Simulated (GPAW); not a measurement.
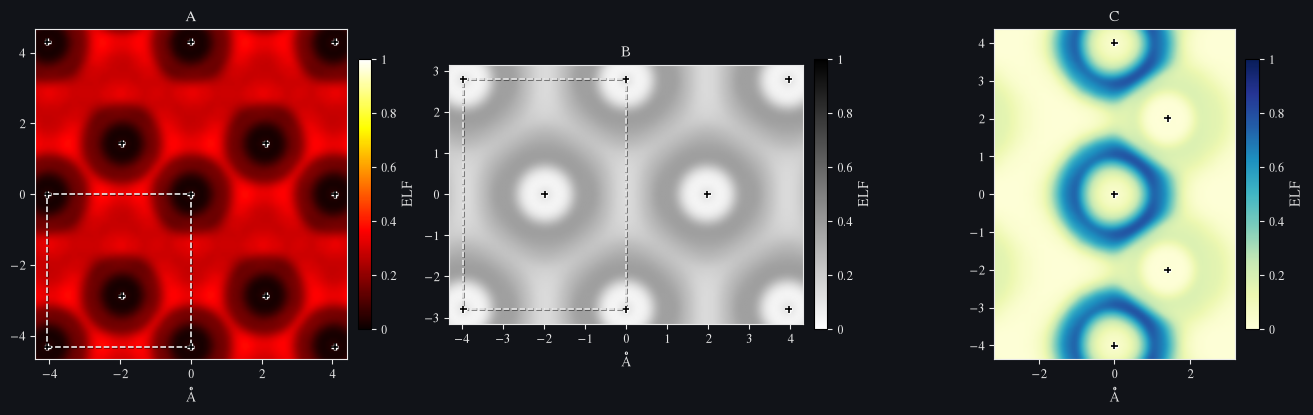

The ELF of 3 systems, each on a plane through atoms (crosses mark nuclei in the plane).

Level of theory: Kohn-Sham DFT of a periodic cell, PBEsol, PAW data sets made by gpaw-setup for the functional in GPAW 26.7.0.

System 1: Pb, the (011̄) plane of the conventional cell. Space group Im-3m; a cell that goes back to a database of computed crystals (as listed there, or changed since), not necessarily the ambient phase; computed pressure about −2 GPa in this cell.

```cif
data_structure
_symmetry_space_group_name_H-M 'P 1'
_symmetry_Int_Tables_number 1
_cell_length_a 3.9593
_cell_length_b 3.9593
_cell_length_c 3.9593
_cell_angle_alpha 90.000
_cell_angle_beta 90.000
_cell_angle_gamma 90.000
_cell_volume 62.07
loop_
_atom_site_label
_atom_site_type_symbol
_atom_site_fract_x
_atom_site_fract_y
_atom_site_fract_z
_atom_site_occupancy
Pb1 Pb 0.00000 0.00000 0.00000 1
Pb2 Pb 0.50000 0.50000 0.50000 1
```

System 2: ZnSe, the (101) plane of the conventional cell. Space group F-43m.

```
Se Zn
1.0
     5.66760    0.00000    0.00000
     0.00000    0.00000   -5.66760
     0.00000    5.66760    0.00000
Se Zn
4 4
Direct
  0.75000 0.75000 0.25000
  0.25000 0.75000 0.75000
  0.25000 0.25000 0.25000
  0.75000 0.25000 0.75000
  0.50000 0.50000 0.00000
  0.00000 0.50000 0.50000
  0.00000 0.00000 0.00000
  0.50000 0.00000 0.50000
```

System 3: Co, the (110) plane of the conventional cell. Space group P-3m1; a cell that goes back to a database of computed crystals (as listed there, or changed since), not necessarily the ambient phase; not relaxed (largest force 0.5 eV/Å); computed pressure about −9 GPa in this cell; spin-polarised.

> Match each panel to its system.

Panel A is system 3, Co: the plane holds Co. Co–Co (2.42 Å): the ELF is about 0.30 at the midpoint (no localised pair shows between them). Panel B is system 1, Pb: the plane holds Pb. Pb–Pb (3.43 Å): the ELF is about 0.25 at the midpoint (no localised pair shows between them). Panel C is system 2, ZnSe: the plane holds Se and Zn. Zn–Se (2.45 Å): the ELF is about 0.60 at the midpoint.

Time and hardware: 3 timed runs behind this (PBEsol single point) took 11 to 62 s of wall time each, on one thread of Arm Neoverse V1 or Arm Neoverse V2. The hosts were shared with other jobs, which can slow a run.
